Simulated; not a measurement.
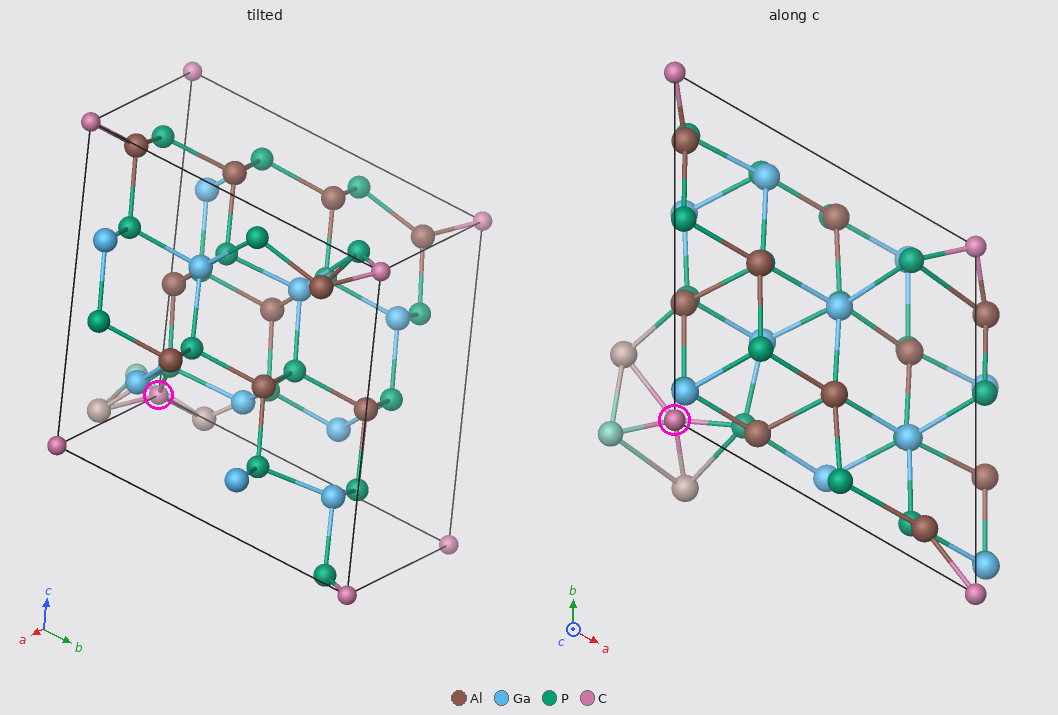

We look at a ball-and-stick model of the crystal slightly off an axis and along the c axis. The lines enclose the simulation cell; boundary atoms appear with their images. The neighbours of the ringed atom that lie outside the box are added in fainter colours.

Bond cut-offs: Al–C up to 2.56 Å, Al–P up to 2.96 Å, C–P up to 2.12 Å, Ga–P up to 2.98 Å (cut-off distances).

The composition is Al₈Ga₈P₁₆C.

> Which atoms are bonded to Ga?

Four P in a distorted tetrahedral arrangement.

> One atom is circled. What is it, and what surrounds it?

It is the only carbon atom in the cell, bonded to two Al and two P.

> Is the bonded network molecular, chain-like, layered or three-dimensional?

The bonds build a three-dimensional framework.

The model was built from a structure listed in the Materials Project, repeated into a supercell with a point defect put in. The atoms were relaxed in a fixed cell with the program, DFT PBE, scalar-relativistic, plane waves, PAW.

Time and hardware: the PBE relaxation behind this (33 atoms in its input) took 5.1 min (wall time) on 4 threads of Intel Xeon Platinum 8259CL (Skylake/Cascade Lake), with a peak memory of 2.1 GiB. The host was shared with other jobs. The program was a development build.
